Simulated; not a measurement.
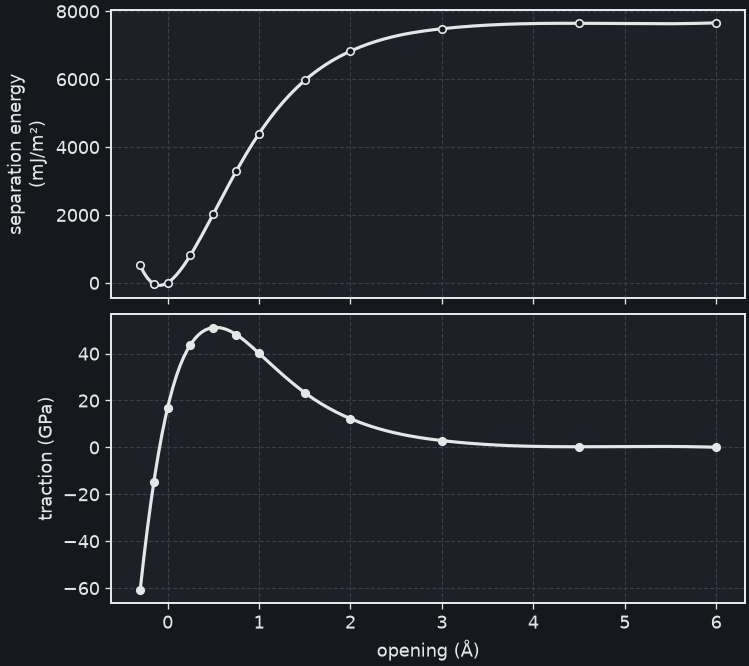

Plotted: separation energy and traction against opening for W, space group Im-3m (No. 229).

Structure:
```
CELL_PARAMETERS angstrom
-1.59730 1.59730 -1.59730
-1.59730 -1.59730 1.59730
0.00000 6.38920 6.38920
ATOMIC_POSITIONS crystal
W 0.00000 0.00000 0.87500
W 0.50000 0.50000 0.12500
W 0.00000 0.00000 0.37500
W 0.50000 0.50000 0.62500
```

Method: rigid opening of a crystal across a plane by lengthening cell vector c along the normal, one cut a cell, unrelaxed, by plane-wave density functional theory with PAW datasets, free energies less that of the undisturbed cell; scalar-relativistic. Level: LDA, no spin polarisation.

```json
{"setting": "wave cutoff", "value": "420 eV"}
{"setting": "k mesh", "value": "18×18×5"}
{"setting": "occupations", "value": "Gaussian"}
{"setting": "smearing width", "value": "0.15 eV"}
{"setting": "k shift", "value": "(0, 0, 0) (mesh steps)"}
{"setting": "start", "value": "as given"}
{"setting": "height of the cut", "value": "0 (fraction of cell vector c)"}
```

**What work of separation does the curve reach?**

The energy levels off at about 7660 mJ/m², the work of separating the two rigid halves, or 3830 mJ/m² for each new face on average.

**Is the given structure stable along this path?**

No: the energy falls towards negative values, so the start isn't a stationary minimum along this path.

**Where is the separation energy lowest, and are there other minima?**

The lowest computed point is at opening −0.15 Å (−34.2 mJ/m²), and no other minimum shows.

**What does the traction do across the range?**

It goes from −61 GPa at opening −0.30 Å to 0 GPa at 6.00 Å, not monotonically, with a high of 51 GPa at 0.50 Å.

Caveats: reference crystal is not relaxed.

Timing: 12 of the runs behind this (LDA single point; inputs of 4 atoms) took 5.7 to 13 s of wall time each (median 7.5 s), on 2 threads of Intel Xeon 6975P-C (Granite Rapids). Launch command: `dft run input.yaml --threads 2 --pin off --max-ram 5120MiB --backend cpu --events-out ev --progress --plain --runs-dir out`. The hosts were shared, so the times are rough. The program was a development build.
